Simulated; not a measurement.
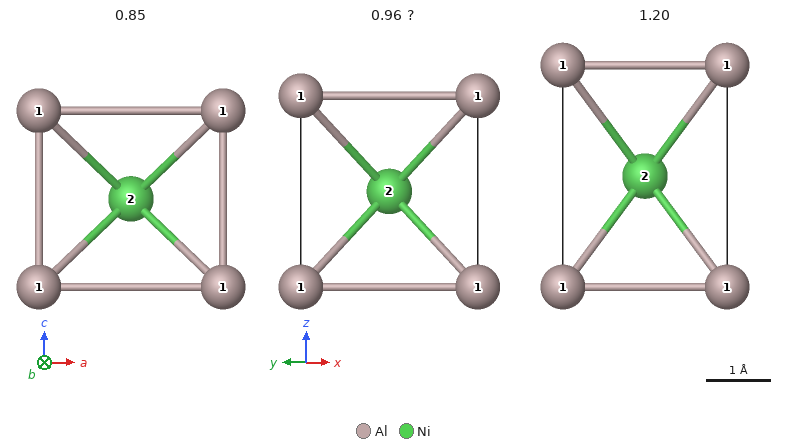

Energy scan for crystalline AlNi (Cmmm), in which the ratio of the cell's length along z to its lengths across, counted as 1 for the reference, is changed at fixed volume (a c/a path), with the atoms kept at their fractional coordinates. x, y and z are the Cartesian axes of the input. A ball-and-stick model of the cell of the calculation, seen along the b axis.

Method: DFT PBE, scalar-relativistic, plane waves, PAW. Settings: plane-wave cutoff 420 eV; k-point mesh 20 × 20 × 18; occupations gaussian; smearing width 0.15 eV; no spin polarisation. Energies (free energies at the smearing named) are counted from the cell as listed in its source, which wasn't relaxed.

```csv
axial ratio over its reference value,E − E(ref) (meV/atom)
0.85,−16.6
0.92,−18.3
0.96,?
1.00,0.0
1.10,38.1
1.20,90.3
```

Estimate the missing energy from the other rows, and compare with the calculation.

A straight line between the two neighbours gives −9.2 meV/atom. A cubic through the four nearest rows (0.85, 0.92, 1.00, 1.10) gives, with Lagrange weights, (−0.0853)(−16.6) + (0.6111)(−18.3) + (0.5133)(0.0) + (−0.0391)(38.1) = −11.3 meV/atom. The calculation gives −11.0 meV/atom, so the cubic is 0.3 meV/atom too low and the straight line 1.8 meV/atom too high, as the curve bends upwards here.

The whole profile:

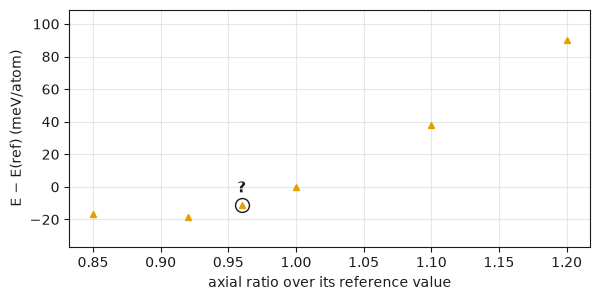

Time and hardware: 6 of the runs behind this (PBE single point; inputs of 2 atoms) took 19 to 20 s of wall time each (median 20 s), on one thread (processor not recorded). The program was a development build.
